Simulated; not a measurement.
Read the following structure.

```
Na Cl
1.0
     5.66350    0.00000    0.00000
     0.00000    5.66350    0.00000
     0.00000    0.00000    5.66350
Na Cl
4 4
Cartesian
  0.0000 0.0000 0.0000
  0.0000 2.8317 2.8317
  2.8317 0.0000 2.8317
  2.8317 2.8317 0.0000
  2.8317 0.0000 0.0000
  2.8317 2.8317 2.8317
  0.0000 0.0000 2.8317
  0.0000 2.8317 0.0000
```

Work out the structure from the coordinates.

Answer. Formula: NaCl. It belongs to space group Fm-3m (No. 225) and has a face-centred cubic lattice. Its structure type: rock salt (NaCl type). The cell holds 8 atoms (4 Na, 4 Cl), Z = 4. Each Na has six Cl in an octahedral arrangement at 2.83 Å. About every Cl there are six Na in an octahedral arrangement at 2.83 Å. The bonds build a three-dimensional framework.

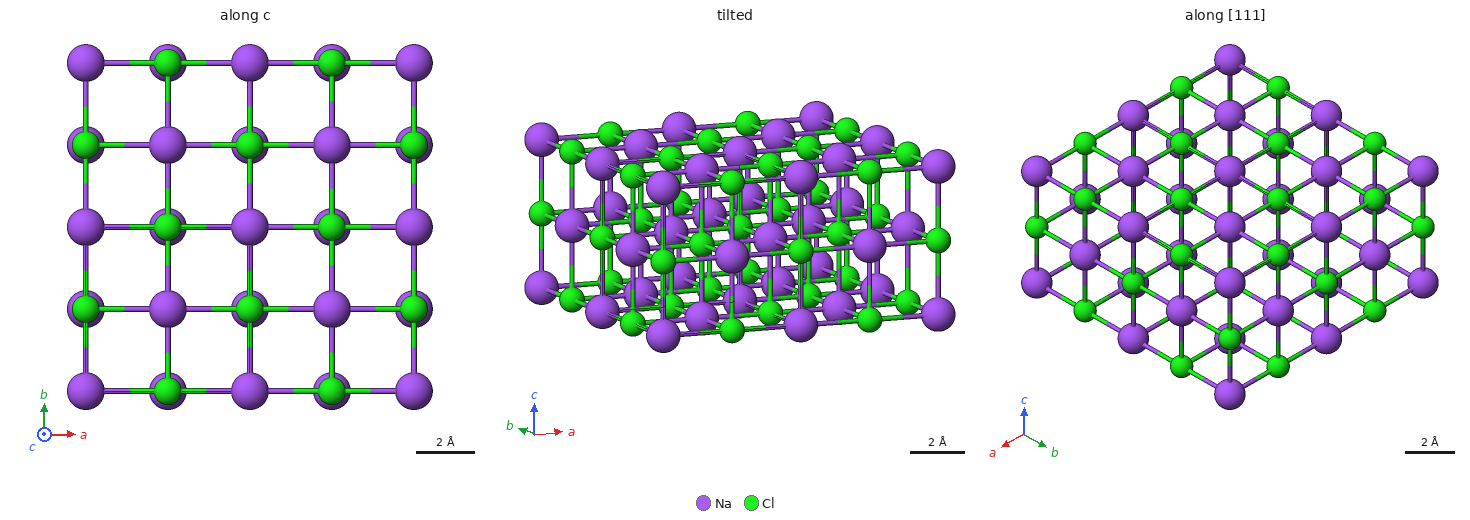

View along the c axis, slightly off an axis and along [111], drawn as a ball-and-stick model. One conventional unit cell is drawn solid; the view covers 2×2×1 cells. Colours: sodium purple, chlorine green.

The initial geometry was a measured structure from the Crystallography Open Database. Earlier steps of the study may have refined or changed the cell and positions. It went into a calculation with the program.

Timing: the run behind this (2 atoms in its input) took 1.6 s on one thread (processor not recorded). The program was a development build.
